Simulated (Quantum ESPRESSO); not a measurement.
Run report: Ni, hp calculation (part 1 of 2)

Ni (Fm-3m, 1 atom in the cell), computed with Kohn-Sham DFT of a periodic cell, PBE, DFT+U, PseudoDojo 0.4 SR PBE stringent, spin-polarised (Quantum ESPRESSO 7.5).

The structure derives from a Materials Project entry.

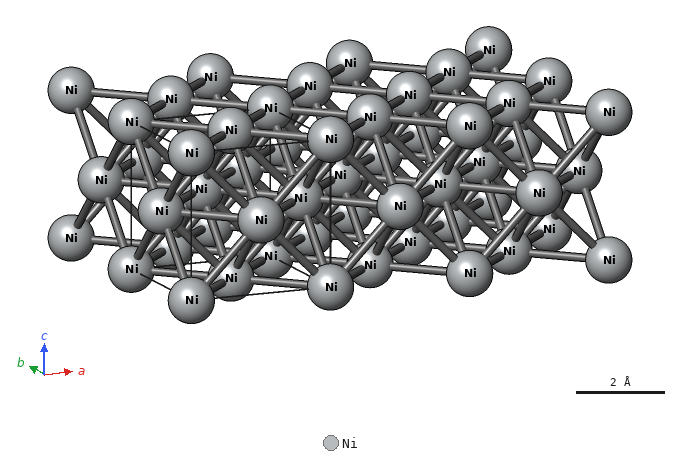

Fig. 1: The structure as given in the input (ball-and-stick view of the cell 4 times as large as that of the calculation, set on its symmetry axes, repeated 3 × 2 × 1, seen slightly off an axis).

Key numbers:

```tsv
quantity	value
outcome	converged
space group (tolerance 0.01 Å)	Fm-3m (225)
electrons treated	18
free energy	−4602.0693 eV
Fermi energy	18.608 eV
gap on the k-point mesh	none (metallic)
net moment of the cell	0.60 μB
integrated absolute moment	0.78 μB
pressure	9.54 GPa
largest force (length of the vector)	under 0.001 eV/Å
hardware	1 thread of Arm Neoverse V2, 24 GiB of memory available, shared host
wall time	29 s
peak memory	0.05 GiB
```

Remarks:

Points of doubt noted for this run: coarse mesh. The k-point mesh may be coarse for a cell of this size, so the results may not be converged.

Input file:
```
&CONTROL
  calculation = 'scf'
  prefix = 'pwscf'
  outdir = './tmp'
  pseudo_dir = './pseudo'
  tprnfor = .true.
  tstress = .true.
  disk_io = 'low'
/
&SYSTEM
  ibrav = 0
  A = 2.45729921
  nat = 1
  ntyp = 1
  ecutwfc = 104
  nbnd = 18
  occupations = 'smearing'
  smearing = 'mv'
  degauss = 0.00999582
  nspin = 2
  starting_magnetization(1) = 0.0556
/
&ELECTRONS
  conv_thr = 2d-10
  electron_maxstep = 120
  mixing_beta = 0.3
/
ATOMIC_SPECIES
Ni    58.6934 Ni.upf
CELL_PARAMETERS alat
   0.0000000000    0.7071067805    0.7071067805
   0.7071067805    0.0000000000    0.7071067805
   0.7071067805    0.7071067805    0.0000000000
ATOMIC_POSITIONS alat
Ni     0.0000000000    0.0000000000    0.0000000000
K_POINTS automatic
6 6 6 0 0 0
HUBBARD {ortho-atomic}
U Ni-3d 4.5
```

File scf2.in:
```
&CONTROL
  calculation = 'scf'
  prefix = 'pwscf'
  outdir = './tmp'
  pseudo_dir = './pseudo'
  tprnfor = .true.
  tstress = .true.
  disk_io = 'low'
/
&SYSTEM
  ibrav = 0
  A = 2.45729921
  nat = 1
  ntyp = 1
  ecutwfc = 104
  nbnd = 18
  occupations = 'smearing'
  smearing = 'mv'
  degauss = 0.00999582
  nspin = 2
  starting_magnetization(1) = 0.0556
/
&ELECTRONS
  conv_thr = 1d-13
  electron_maxstep = 120
  mixing_beta = 0.3
  startingpot = 'file'
  startingwfc = 'file'
/
ATOMIC_SPECIES
Ni    58.6934 Ni.upf
CELL_PARAMETERS alat
   0.0000000000    0.7071067805    0.7071067805
   0.7071067805    0.0000000000    0.7071067805
   0.7071067805    0.7071067805    0.0000000000
ATOMIC_POSITIONS alat
Ni     0.0000000000    0.0000000000    0.0000000000
K_POINTS automatic
6 6 6 0 0 0
HUBBARD {ortho-atomic}
U Ni-3d 4.5
```

File hp.in:
```
&INPUTHP
  prefix = 'pwscf'
  outdir = './tmp'
  nq1 = 1
  nq2 = 1
  nq3 = 1
  conv_thr_chi = 1d-06
  niter_max = 80
  iverbosity = 1
  alpha_mix(1) = 0.15
/
```

Launch command:
```bash
OMP_NUM_THREADS=1 pw.x -in pw.in > pw.out
OMP_NUM_THREADS=1 pw.x -in scf2.in > scf2.out
OMP_NUM_THREADS=1 hp.x -in hp.in > hp.out
```

Output:
```
This program is part of the open-source Quantum ESPRESSO suite
     for quantum simulation of materials; please cite
         "P. Giannozzi et al., J. Phys.:Condens. Matter 21 395502 (2009);
         "P. Giannozzi et al., J. Phys.:Condens. Matter 29 465901 (2017);
         "P. Giannozzi et al., J. Chem. Phys. 152 154105 (2020);
          URL
     in publications or presentations arising from this work. More details at

     Message from routine setup:
     using ibrav=0 with symmetry is DISCOURAGED, use correct ibrav instead

     G-vector sticks info
     --------------------
     sticks:   dense  smooth     PW     G-vecs:    dense   smooth      PW
     Sum         613     613    199                10081    10081    1807

     Using Slab Decomposition

     bravais-lattice index     =            0
     lattice parameter (alat)  =       4.6436  a.u.
     unit-cell volume          =      70.8037 (a.u.)^3
     number of atoms/cell      =            1
     number of atomic types    =            1
     number of electrons       =        18.00
     number of Kohn-Sham states=           18
     kinetic-energy cutoff     =     104.0000  Ry
     charge density cutoff     =     416.0000  Ry
     scf convergence threshold =      2.0E-10
     mixing beta               =       0.3000
     number of iterations used =            8  plain     mixing
     Exchange-correlation= PBE
                           (   1   4   3   4   0   0   0)
     Hubbard projectors: ortho-atomic
     Hubbard parameters of DFT+U (Dudarev formulation) in eV:
     U(Ni-3d) =  4.5000

     Internal variables: lda_plus_u =T, lda_plus_u_kind = 0

     Internal variables: orbital_resolved =F, hub_pot_fix =F, apply_U = F

     celldm(1)=   4.643623  celldm(2)=   0.000000  celldm(3)=   0.000000
     celldm(4)=   0.000000  celldm(5)=   0.000000  celldm(6)=   0.000000

     crystal axes: (cart. coord. in units of alat)
               a(1) = (   0.000000   0.707107   0.707107 )
               a(2) = (   0.707107   0.000000   0.707107 )
               a(3) = (   0.707107   0.707107   0.000000 )

     reciprocal axes: (cart. coord. in units 2 pi/alat)
               b(1) = ( -0.707107  0.707107  0.707107 )
               b(2) = (  0.707107 -0.707107  0.707107 )
               b(3) = (  0.707107  0.707107 -0.707107 )

     PseudoPot. # 1 for Ni read from file:
     Ni.upf
     Pseudo is Norm-conserving + core correction, Zval = 18.0
     Generated using ONCVPSP code by D. R. Hamann
     Using radial grid of 1372 points,  6 beta functions with:
                l(1) =   0
                l(2) =   0
                l(3) =   1
                l(4) =   1
                l(5) =   2
                l(6) =   2

     atomic species   valence    mass     pseudopotential
     Ni               18.00    58.69340     Ni( 1.00)

     Starting magnetic structure
     atomic species   magnetization
     Ni              0.056

     48 Sym. Ops., with inversion, found

   Cartesian axes

     site n.     atom                  positions (alat units)
         1        Ni     tau(   1) = (   0.0000000   0.0000000   0.0000000  )

     number of k points=    16  Marzari-Vanderbilt smearing, width (Ry)=  0.0100
                       cart. coord. in units 2pi/alat
        k(    1) = (   0.0000000   0.0000000   0.0000000), wk =   0.0046296
        k(    2) = (   0.1178511   0.1178511  -0.1178511), wk =   0.0370370
        k(    3) = (   0.2357023   0.2357023  -0.2357023), wk =   0.0370370
        k(    4) = (  -0.3535534  -0.3535534   0.3535534), wk =   0.0185185
        k(    5) = (   0.2357023   0.0000000  -0.0000000), wk =   0.0277778
        k(    6) = (   0.3535534   0.1178511  -0.1178511), wk =   0.1111111
        k(    7) = (  -0.2357023  -0.4714045   0.4714045), wk =   0.1111111
        k(    8) = (  -0.1178511  -0.3535534   0.3535534), wk =   0.1111111
        k(    9) = (   0.0000000  -0.2357023   0.2357023), wk =   0.0555556
        k(   10) = (   0.4714045   0.0000000  -0.0000000), wk =   0.0277778
        k(   11) = (  -0.1178511  -0.5892557   0.5892557), wk =   0.1111111
        k(   12) = (  -0.0000000  -0.4714045   0.4714045), wk =   0.0555556
        k(   13) = (  -0.7071068   0.0000000   0.0000000), wk =   0.0138889
        k(   14) = (  -0.2357023  -0.4714045   0.7071068), wk =   0.1111111
        k(   15) = (  -0.1178511  -0.3535534   0.5892557), wk =   0.1111111
        k(   16) = (  -0.7071068   0.2357023   0.0000000), wk =   0.0555556

     Dense  grid:    10081 G-vectors     FFT dimensions: (  32,  32,  32)

     Generating pointlists ...
     new r_m :   0.4125 (alat units)  1.9155 (a.u.) for type    1

     Initial potential from superposition of free atoms

     starting charge      17.9998, renormalised to      18.0000

     STARTING HUBBARD OCCUPATIONS:

     =================== HUBBARD OCCUPATIONS ===================
     ------------------------ ATOM    1 ------------------------
     Tr[ns(  1)] (up, down, total) =   5.00000  3.00000  8.00000
     Atomic magnetic moment for atom   1 =   2.00000
     SPIN  1
     eigenvalues:
       1.000  1.000  1.000  1.000  1.000
     eigenvectors (columns):
       1.000  0.000  0.000  0.000  0.000
       0.000  1.000  0.000  0.000  0.000
       0.000  0.000  1.000  0.000  0.000
       0.000  0.000  0.000  1.000  0.000
       0.000  0.000  0.000  0.000  1.000
     occupation matrix ns (before diag.):
       1.000  0.000  0.000  0.000  0.000
       0.000  1.000  0.000  0.000  0.000
       0.000  0.000  1.000  0.000  0.000
       0.000  0.000  0.000  1.000  0.000
       0.000  0.000  0.000  0.000  1.000
     SPIN  2
     eigenvalues:
       0.600  0.600  0.600  0.600  0.600
     eigenvectors (columns):
       1.000  0.000  0.000  0.000  0.000
       0.000  1.000  0.000  0.000  0.000
       0.000  0.000  1.000  0.000  0.000
       0.000  0.000  0.000  1.000  0.000
       0.000  0.000  0.000  0.000  1.000
     occupation matrix ns (before diag.):
       0.600  0.000  0.000  0.000  0.000
       0.000  0.600  0.000  0.000  0.000
       0.000  0.000  0.600  0.000  0.000
       0.000  0.000  0.000  0.600  0.000
       0.000  0.000  0.000  0.000  0.600

     Number of occupied Hubbard levels =    8.0000

     Atomic wfc used for Hubbard projectors are orthogonalized

     Starting wfcs are   10 randomized atomic wfcs +    8 random wfcs

     Self-consistent Calculation

     iteration #  1     ecut=   104.00 Ry     beta= 0.30
     Davidson diagonalization with overlap
     ethr =  1.00E-02,  avg # of iterations =  5.4

     =================== HUBBARD OCCUPATIONS ===================
     ------------------------ ATOM    1 ------------------------
     Tr[ns(  1)] (up, down, total) =   4.84478  4.11657  8.96135
     Atomic magnetic moment for atom   1 =   0.72821
     SPIN  1
     eigenvalues:
       0.965  0.965  0.965  0.975  0.975
     eigenvectors (columns):
      -0.000 -0.000  0.000 -0.181 -0.983
      -0.217  0.220  0.951  0.000  0.000
      -0.646  0.698 -0.309  0.000  0.000
       0.000  0.000 -0.000  0.983 -0.181
       0.732  0.682  0.009 -0.000 -0.000
     occupation matrix ns (before diag.):
       0.975 -0.000 -0.000  0.000  0.000
      -0.000  0.965 -0.000  0.000  0.000
      -0.000 -0.000  0.965  0.000  0.000
       0.000  0.000  0.000  0.975 -0.000
       0.000  0.000  0.000 -0.000  0.965
     SPIN  2
     eigenvalues:
       0.803  0.803  0.803  0.854  0.854
     eigenvectors (columns):
      -0.000 -0.000 -0.000  0.116 -0.993
      -0.229 -0.940  0.254 -0.000  0.000
      -0.639  0.342  0.690 -0.000  0.000
       0.000  0.000  0.000 -0.993 -0.116
       0.735  0.004  0.678  0.000 -0.000
     occupation matrix ns (before diag.):
       0.854 -0.000 -0.000  0.000  0.000
      -0.000  0.803 -0.000  0.000  0.000
      -0.000 -0.000  0.803  0.000  0.000
       0.000  0.000  0.000  0.854 -0.000
       0.000  0.000  0.000 -0.000  0.803

     Number of occupied Hubbard levels =    8.9614

     Threshold (ethr) on eigenvalues was too large:
     Diagonalizing with lowered threshold

     Davidson diagonalization with overlap
     ethr =  1.18E-04,  avg # of iterations =  1.8

     total energy              =    -338.23807884 Ry
     estimated scf accuracy    <       0.02113079 Ry

     total magnetization       =     0.63 Bohr mag/cell
     absolute magnetization    =     0.81 Bohr mag/cell

     iteration #  2     ecut=   104.00 Ry     beta= 0.30
     Davidson diagonalization with overlap
     ethr =  1.17E-04,  avg # of iterations =  1.0

     total energy              =    -338.24188039 Ry
     estimated scf accuracy    <       0.00747695 Ry

     total magnetization       =     0.60 Bohr mag/cell
     absolute magnetization    =     0.72 Bohr mag/cell

     iteration #  3     ecut=   104.00 Ry     beta= 0.30
     Davidson diagonalization with overlap
     ethr =  4.15E-05,  avg # of iterations =  1.3

     total energy              =    -338.24334893 Ry
     estimated scf accuracy    <       0.00319163 Ry

     total magnetization       =     0.60 Bohr mag/cell
     absolute magnetization    =     0.74 Bohr mag/cell

     iteration #  4     ecut=   104.00 Ry     beta= 0.30
     Davidson diagonalization with overlap
     ethr =  1.77E-05,  avg # of iterations =  1.9

     total energy              =    -338.24475584 Ry
     estimated scf accuracy    <       0.00429961 Ry

     total magnetization       =     0.60 Bohr mag/cell
     absolute magnetization    =     0.74 Bohr mag/cell

     iteration #  5     ecut=   104.00 Ry     beta= 0.30
     Davidson diagonalization with overlap
     ethr =  1.77E-05,  avg # of iterations =  1.0

     total energy              =    -338.24501747 Ry
     estimated scf accuracy    <       0.00200958 Ry

     total magnetization       =     0.60 Bohr mag/cell
     absolute magnetization    =     0.75 Bohr mag/cell

     iteration #  6     ecut=   104.00 Ry     beta= 0.30
     Davidson diagonalization with overlap
     ethr =  1.12E-05,  avg # of iterations =  1.1

     total energy              =    -338.24580564 Ry
     estimated scf accuracy    <       0.00019874 Ry

     total magnetization       =     0.60 Bohr mag/cell
     absolute magnetization    =     0.77 Bohr mag/cell

     iteration #  7     ecut=   104.00 Ry     beta= 0.30
     Davidson diagonalization with overlap
     ethr =  1.10E-06,  avg # of iterations =  1.1

     total energy              =    -338.24580289 Ry
     estimated scf accuracy    <       0.00004144 Ry

     total magnetization       =     0.60 Bohr mag/cell
     absolute magnetization    =     0.78 Bohr mag/cell

     iteration #  8     ecut=   104.00 Ry     beta= 0.30
     Davidson diagonalization with overlap
     ethr =  2.30E-07,  avg # of iterations =  1.5

     total energy              =    -338.24581967 Ry
     estimated scf accuracy    <       0.00004154 Ry

     total magnetization       =     0.60 Bohr mag/cell
     absolute magnetization    =     0.78 Bohr mag/cell

     iteration #  9     ecut=   104.00 Ry     beta= 0.30
     Davidson diagonalization with overlap
     ethr =  2.30E-07,  avg # of iterations =  1.0

     total energy              =    -338.24585151 Ry
     estimated scf accuracy    <       0.00000229 Ry

     total magnetization       =     0.60 Bohr mag/cell
     absolute magnetization    =     0.79 Bohr mag/cell

     iteration # 10     ecut=   104.00 Ry     beta= 0.30
     Davidson diagonalization with overlap
     ethr =  1.27E-08,  avg # of iterations =  1.0

     total energy              =    -338.24585142 Ry
     estimated scf accuracy    <       0.00000241 Ry

     total magnetization       =     0.60 Bohr mag/cell
     absolute magnetization    =     0.79 Bohr mag/cell

     iteration # 11     ecut=   104.00 Ry     beta= 0.30
     Davidson diagonalization with overlap
     ethr =  1.27E-08,  avg # of iterations =  1.0

     total energy              =    -338.24585218 Ry
     estimated scf accuracy    <       0.00000249 Ry

     total magnetization       =     0.60 Bohr mag/cell
     absolute magnetization    =     0.79 Bohr mag/cell

     iteration # 12     ecut=   104.00 Ry     beta= 0.30
     Davidson diagonalization with overlap
     ethr =  1.27E-08,  avg # of iterations =  1.0

     total energy              =    -338.24585344 Ry
     estimated scf accuracy    <       0.00000172 Ry

     total magnetization       =     0.60 Bohr mag/cell
     absolute magnetization    =     0.78 Bohr mag/cell

     iteration # 13     ecut=   104.00 Ry     beta= 0.30
     Davidson diagonalization with overlap
     ethr =  9.53E-09,  avg # of iterations =  1.0
```
